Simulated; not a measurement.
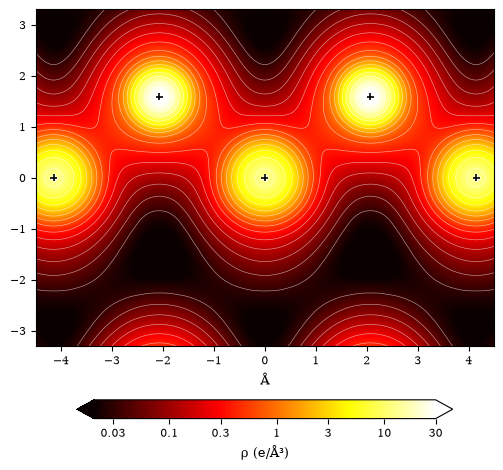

The valence charge density (pseudo) on a plane through atoms (crosses mark nuclei in the plane).

These are results of DFT PBEsol, scalar-relativistic, plane waves, PAW, not measurements.

Candidates:
A. InGaAs₂, a = 4.14 Å, b = 4.14 Å, c = 5.90 Å, α = 90.00°, β = 90.00°, γ = 90.00°. Space group P-4m2.
B. GaAs, a = 5.66 Å, b = 5.66 Å, c = 5.66 Å, α = 90.00°, β = 90.00°, γ = 90.00°. Space group F-43m.

> Which candidate gave the map?

Candidate A: InGaAs₂ on the (100) plane of the conventional cell, which holds In and As. In–As (2.61 Å): ρ is about 0.42 e/Å³ halfway.

Of two timed runs behind this (PBEsol cell relaxation), the shorter took 1.8 s of wall time and the longer 69 s, on 2 to 4 threads of AMD EPYC 9R45 (Zen 5) or Arm Neoverse V1. Shared hosts; development build.
